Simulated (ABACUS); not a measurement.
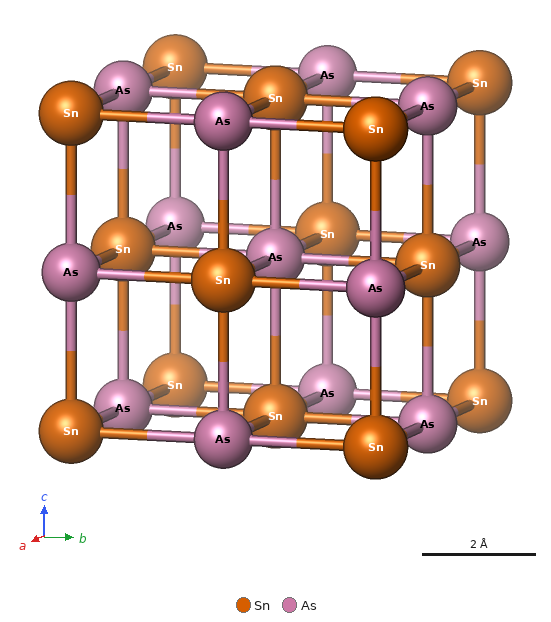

Fig. 1: The input geometry (ball-and-stick view of the cell 4 times as large as that of the calculation, set on its symmetry axes, seen slightly off an axis). Near neighbours in the crystal (not all of them lie inside the picture): Sn has 6 As at 2.86 Å; As has 6 Sn at 2.86 Å.

**Single-point calculation at one volume of an equation of state, with input and output: SnAs (part 1 of 2)**

- system: SnAs (Fm-3m, 2 atoms in the cell)
- method: Kohn-Sham DFT of a periodic cell, PBE, PseudoDojo NC SR 0.4.1 PBE standard, no spin polarisation (ABACUS 3.10.1)

The structure derives from an entry of the Crystallography Open Database. It belongs to a series of runs on one base structure; here: volume scaled by 1.02.

**Input**
```
INPUT_PARAMETERS
suffix              SnAs
calculation         scf
basis_type          lcao
pseudo_dir          ./
orbital_dir         ./
symmetry            1
dft_functional      pbe
ecutwfc             100
pseudo_rcut         10
nspin               1
nbands              18
ks_solver           genelpa
smearing_method     fd
smearing_sigma      0.00367493
scf_thr             1e-07
scf_nmax            100
mixing_type         broyden
mixing_beta         0.7
cal_force           1
cal_stress          1
out_mul             1
```

**File STRU**
```
ATOMIC_SPECIES
Sn 118.7100 Sn.upf
As 74.9216 As.upf

NUMERICAL_ORBITAL
Sn_confined-atom_8au_1s1p1d.orb
As_confined-atom_7au_1s1p1d.orb

LATTICE_CONSTANT
1.8897261246

LATTICE_VECTORS
0.0000000000 2.8593118065 2.8593118065
2.8593118065 0.0000000000 2.8593118065
2.8593118065 2.8593118065 0.0000000000

ATOMIC_POSITIONS
Direct

Sn
0.0
1
0.0000000000 0.0000000000 0.0000000000 1 1 1

As
0.0
1
0.5000000000 0.5000000000 0.5000000000 1 1 1
```

**File KPT**
```
K_POINTS
0
Gamma
8 8 8 0 0 0
```

Launched with:
```bash
OMP_NUM_THREADS=1 mpirun -np 4 abacus > log
```

**Log**
```
ABACUS v3.10.1

               Atomic-orbital Based Ab-initio Computation at UStc

 ------------------------------------------------------------------------------------

 READING GENERAL INFORMATION
                           global_out_dir = OUT.SnAs/
                           global_in_card = INPUT
                               pseudo_dir = ./
                              orbital_dir = ./
                                    DSIZE = 4
                                    GSIZE = 1

 READING UNITCELL INFORMATION
                                    ntype = 2
                  lattice constant (Bohr) = 1.88973
              lattice constant (Angstrom) = 1

 READING ATOM TYPE 1
                               atom label = Sn
                      L=0, number of zeta = 1
                      L=1, number of zeta = 1
                      L=2, number of zeta = 1
             number of atom for this type = 1

 READING ATOM TYPE 2
                               atom label = As
                      L=0, number of zeta = 1
                      L=1, number of zeta = 1
                      L=2, number of zeta = 1
             number of atom for this type = 1

                        TOTAL ATOM NUMBER = 2
DIRECT COORDINATES
    atom                   x                   y                   z     mag                  vx                  vy                  vz
taud_Sn1            0.0000000000        0.0000000000        0.0000000000  0.0000        0.0000000000        0.0000000000        0.0000000000
taud_As1            0.5000000000        0.5000000000        0.5000000000  0.0000        0.0000000000        0.0000000000        0.0000000000

                          Volume (Bohr^3) = 315.509
                             Volume (A^3) = 46.7535

 Lattice vectors: (Cartesian coordinate: in unit of a_0)
                   +0            +2.85931            +2.85931
             +2.85931                  +0            +2.85931
             +2.85931            +2.85931                  +0
 Reciprocal vectors: (Cartesian coordinate: in unit of 2 pi/a_0)
            -0.174867           +0.174867           +0.174867
            +0.174867           -0.174867           +0.174867
            +0.174867           +0.174867           -0.174867
 The esolver type has been set to : ksdft_lcao

                PAO radial cut off (Bohr) = 10

 Read in pseudopotential file is Sn.upf
                     pseudopotential type = NC
          exchange-correlation functional = PBE
                 nonlocal core correction = 1
                        valence electrons = 14
                                     lmax = 2
                           number of zeta = 3
                     number of projectors = 6
                           L of projector = 0
                           L of projector = 0
                           L of projector = 1
                           L of projector = 1
                           L of projector = 2
                           L of projector = 2
                PAO radial cut off (Bohr) = 10

 Read in pseudopotential file is As.upf
                     pseudopotential type = NC
          exchange-correlation functional = PBE
                 nonlocal core correction = 1
                        valence electrons = 15
                                     lmax = 2
                           number of zeta = 3
                     number of projectors = 6
                           L of projector = 0
                           L of projector = 0
                           L of projector = 1
                           L of projector = 1
                           L of projector = 2
                           L of projector = 2
     initial pseudo atomic orbital number = 18

 SETUP THE ELECTRONS NUMBER
            electron number of element Sn = 14
      total electron number of element Sn = 14
            electron number of element As = 15
      total electron number of element As = 15
            AUTOSET number of electrons:  = 29
                           occupied bands = 15
                                   NLOCAL = 18
                                   NBANDS = 18
                                   NBANDS = 18
                                   NLOCAL = 18

%%%%%%%%%%%%%%%%%%%%%%%%%%%%%%%%%%%%%%%%%%%%%%%%%%%%%%%%%%%%%%%%%%%%%%%%%%%%%%%%%%%%%%%%%%%%%%%%%%%%%%%%%%
 Warning: the number of valence electrons in pseudopotential > 4 for Sn: [Kr] 4d10 5s2 5p2
 Warning: the number of valence electrons in pseudopotential > 5 for As: [Ar] 3d10 4s2 4p3
 Pseudopotentials with additional electrons can yield (more) accurate outcomes, but may be less efficient.
 If you're confident that your chosen pseudopotential is appropriate, you can safely ignore this warning.
%%%%%%%%%%%%%%%%%%%%%%%%%%%%%%%%%%%%%%%%%%%%%%%%%%%%%%%%%%%%%%%%%%%%%%%%%%%%%%%%%%%%%%%%%%%%%%%%%%%%%%%%%%

 SETUP THE PLANE WAVE BASIS
 energy cutoff for charge/potential (unit:Ry) = 400
            fft grid for charge/potential = [ 50, 50, 50 ]
                        fft grid division = [ 5, 5, 5 ]
        big fft grid for charge/potential = [ 10, 10, 10 ]
                                     nbxx = 300
                                     nrxx = 37500

 SETUP PLANE WAVES FOR CHARGE/POTENTIAL
                    number of plane waves = 42615
                         number of sticks = 1615

 PARALLEL PW FOR CHARGE/POTENTIAL
     PROC   COLUMNS(POT)             PW
        1            404          10655
        2            404          10654
        3            403          10652
        4            404          10654
 --------------- sum -------------------
        4           1615          42615
                            number of |g| = 393
                                  max |g| = 36.0521
                                  min |g| = 0.244628

----------- Double Check Mixing Parameters Begin ------------
mixing_type: broyden
mixing_beta: 0.7
mixing_gg0: 1
mixing_gg0_min: 0.1
mixing_ndim: 8
----------- Double Check Mixing Parameters End ------------

 LATTICE VECTORS: (CARTESIAN COORDINATE: IN UNIT OF A0)
                   +0            +2.85931            +2.85931
             +2.85931                  +0            +2.85931
             +2.85931            +2.85931                  +0
                       right hand lattice = 1
                                   NORM_A = 4.04368
                                   NORM_B = 4.04368
                                   NORM_C = 4.04368
                           ALPHA (DEGREE) = 60
                           BETA  (DEGREE) = 60
                           GAMMA (DEGREE) = 60

 The lattice vectors have been changed (STRU_SIMPLE.cif)

(for optimal symmetric configuration:)
                             BRAVAIS TYPE = 3
                     BRAVAIS LATTICE NAME = 03. Cubic F (face-centered)
                                    ibrav = 3
                                    IBRAV = 3
                                  BRAVAIS = FACE CENTERED CUBIC
                       LATTICE CONSTANT A = 5.71862
Original cell was already a primitive cell.
                        ROTATION MATRICES = 48
              PURE POINT GROUP OPERATIONS = 48
                   SPACE GROUP OPERATIONS = 48
                              POINT GROUP = O_h
               POINT GROUP IN SPACE GROUP = O_h

 SETUP K-POINTS
                                    nspin = 1
                   Input type of k points = Monkhorst-Pack(Gamma)
                                   nkstot = 512
                       right hand lattice = 1
(for reciprocal lattice: )
                             BRAVAIS TYPE = 2
                     BRAVAIS LATTICE NAME = 02. Cubic I (body-centered)
                                    ibrav = 2
                       right hand lattice = 1
(for k-lattice: )
                             BRAVAIS TYPE = 2
                     BRAVAIS LATTICE NAME = 02. Cubic I (body-centered)
                                    ibrav = 2
                       right hand lattice = 1
                        ROTATION MATRICES = 48
                               nkstot_ibz = 29
K-POINTS REDUCTION ACCORDING TO SYMMETRY
     IBZ    DIRECT_X    DIRECT_Y    DIRECT_Z  WEIGHT  ibz2bz
       1  0.00000000  0.00000000  0.00000000  0.0020       0
       2  0.12500000  0.12500000  0.12500000  0.0156       1
       3  0.25000000  0.25000000  0.25000000  0.0156       2
       4  0.37500000  0.37500000  0.37500000  0.0156       3
       5  0.50000000  0.50000000  0.50000000  0.0078       4
       6  0.12500000  0.12500000  0.00000000  0.0117       9
       7  0.25000000  0.25000000  0.12500000  0.0469      10
       8  0.37500000  0.37500000  0.25000000  0.0469      11
       9  0.50000000  0.50000000  0.37500000  0.0469      12
      10  0.50000000  0.37500000  0.37500000  0.0469      13
      11  0.37500000  0.25000000  0.25000000  0.0469      14
      12  0.12500000  0.12500000  0.25000000  0.0234      15
      13  0.25000000  0.25000000  0.00000000  0.0117      18
      14  0.37500000  0.37500000  0.12500000  0.0469      19
      15  0.50000000  0.50000000  0.25000000  0.0469      20
      16 -0.37500000  0.37500000  0.37500000  0.0469      21
      17  0.50000000  0.25000000  0.25000000  0.0234      22
      18  0.37500000  0.37500000  0.00000000  0.0117      27
      19  0.50000000  0.50000000  0.12500000  0.0469      28
      20 -0.25000000  0.37500000  0.37500000  0.0234      29
      21  0.50000000  0.50000000  0.00000000  0.0059      36
      22  0.37500000  0.25000000  0.12500000  0.0469      83
      23  0.50000000  0.37500000  0.25000000  0.0938      84
      24  0.50000000  0.37500000 -0.37500000  0.0469      85
      25  0.50000000  0.37500000  0.12500000  0.0469      92
      26  0.50000000  0.37500000 -0.25000000  0.0938      93
      27 -0.37500000  0.37500000  0.25000000  0.0469      94
      28 -0.12500000  0.50000000  0.37500000  0.0234     101
      29  0.50000000  0.25000000 -0.25000000  0.0117     166

                               nkstot now = 29
[... K-POINTS DIRECT COORDINATES: 29 rows ...]

           k-point number in this process = 29
       minimum distributed K point number = 29
[... stars of the k points ...]

[... K-POINTS CARTESIAN COORDINATES: 29 rows ...]

[... K-POINTS DIRECT COORDINATES: 29 rows ...]

 SETUP PLANE WAVES FOR WAVE FUNCTIONS
     energy cutoff for wavefunc (unit:Ry) = 100
              fft grid for wave functions = [ 50, 50, 50 ]
                    number of plane waves = 6735
                         number of sticks = 475

 PARALLEL PW FOR WAVE FUNCTIONS
     PROC   COLUMNS(POT)             PW
        1            118           1684
        2            119           1683
        3            119           1684
        4            119           1684
 --------------- sum -------------------
        4            475           6735

 SET NONLOCAL PSEUDOPOTENTIAL PROJECTORS
 SET NONLOCAL PSEUDOPOTENTIAL PROJECTORS
 max number of nonlocal projetors among all species is 6

 -------------------------------------------
 SELF-CONSISTENT
 -------------------------------------------

 SETUP SEARCHING RADIUS FOR PROGRAM TO SEARCH ADJACENT ATOMS
                  longest orb rcut (Bohr) = 8
   longest nonlocal projector rcut (Bohr) = 2.66
                     search radius (Bohr) = 21.3
              searching radius is (Bohr)) = 21.3
         searching radius unit is (Bohr)) = 1.89
                         PeriodicBoundary = 1
                        Radius(unit:lat0) = 11.3
                                   glayer = [ 5, 5, 5 ]
                             glayer_minus = [ 4, 4, 4 ]

Find the coordinate range of the input atom(unit:lat0).
                                  min_tau = [ -22.9, -22.9, -22.9 ]
                                  max_tau = [ 25.7, 25.7, 25.7 ]
                                BoxNumber = [ 9, 9, 9 ]

 SETUP EXTENDED REAL SPACE GRID FOR GRID INTEGRATION
                          real space grid = [ 50, 50, 50 ]
                 big cell numbers in grid = [ 10, 10, 10 ]
             meshcell numbers in big cell = [ 5, 5, 5 ]
                        extended fft grid = [ 13, 13, 13 ]
                dimension of extened grid = [ 37, 37, 37 ]
                            UnitCellTotal = 125
              Atom number in sub-FFT-grid = 2
    Local orbitals number in sub-FFT-grid = 18
                                ParaV.nnr = 5063
                                 init_chg = atomic

 LCAO ALGORITHM --------------- ION=   1  ELEC=   1--------------------------------

 Density error is 0.0283377090751
----------------------------------------------------------
     Energy           Rydberg                 eV
----------------------------------------------------------
 E_KohnSham     -369.6736334598      -5029.6678154169
 E_Harris       -368.9238367469      -5019.4663077792
 E_Fermi        0.8646468156         11.7641234495
----------------------------------------------------------

 LCAO ALGORITHM --------------- ION=   1  ELEC=   2--------------------------------

 Density error is 0.00497060233111
----------------------------------------------------------
     Energy           Rydberg                 eV
```
